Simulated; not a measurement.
A periodic structure is given below.

```
CELL_PARAMETERS angstrom
5.72497 0.00000 0.00000
0.00000 5.72497 0.00000
0.00000 0.00000 5.72497
ATOMIC_POSITIONS crystal
Ge 0.50000 0.00000 0.50000
Ge 0.25000 0.25000 0.25000
Ge 0.50000 0.50000 0.00000
Ge 0.25000 0.75000 0.75000
Ge 0.00000 0.00000 0.00000
Ge 0.75000 0.25000 0.75000
Ge 0.00000 0.50000 0.50000
Ge 0.75000 0.75000 0.25000
```

Summarise the structure in words.

Answer. The element is germanium. Its lattice is face-centred cubic, its space group Fd-3m (No. 227). The arrangement is known as diamond. The cell holds eight atoms. The Ge atoms are each bonded to four Ge in a tetrahedral arrangement at 2.48 Å. The bonds build a three-dimensional framework.

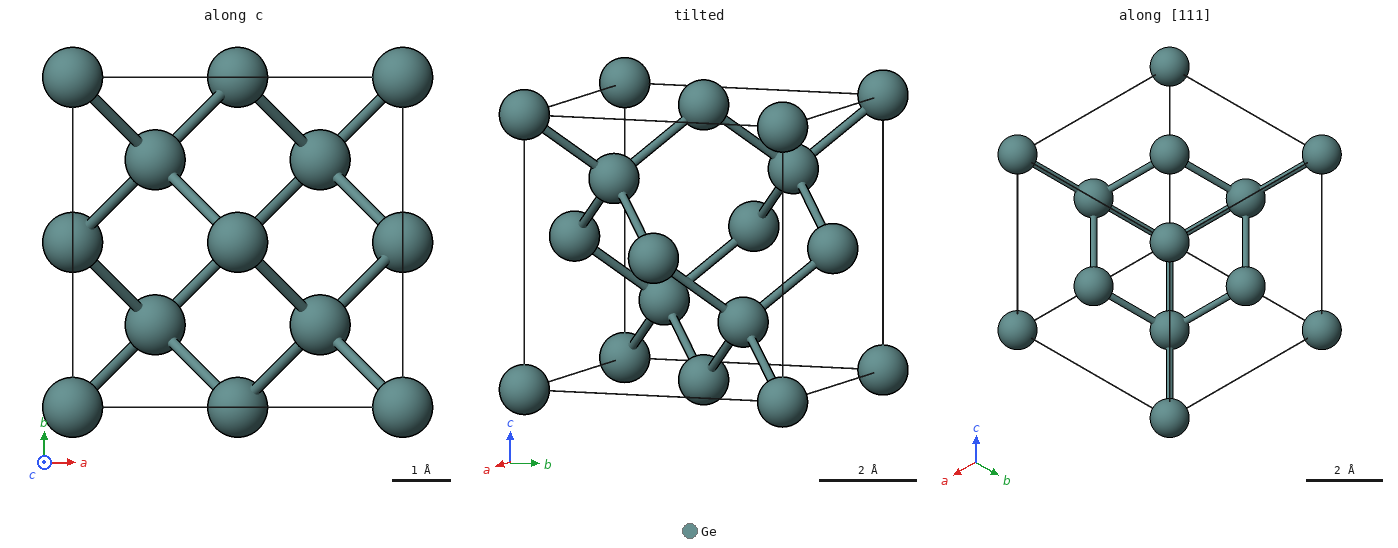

View along the c axis, slightly off an axis and along [111], drawn as a ball-and-stick model. The conventional unit cell is outlined; an atom on or near a face, edge or corner is repeated at each equivalent position. Colours: germanium teal.

The structure comes from a structure based on an entry of the Crystallography Open Database. The cell was then strained or its atoms displaced on purpose. The program was used for an electronic-structure calculation on it.

The PBE single point behind this (2 atoms in its input) took 3.7 s (wall time) on one thread of Arm Neoverse V2, with a peak memory of 0.35 GiB. Command: `dft run input.yaml --threads 1 --pin off --max-ram 3072MiB --backend cpu --events-out ev --progress --plain --runs-dir out`. The host was shared, and the program was a development build.
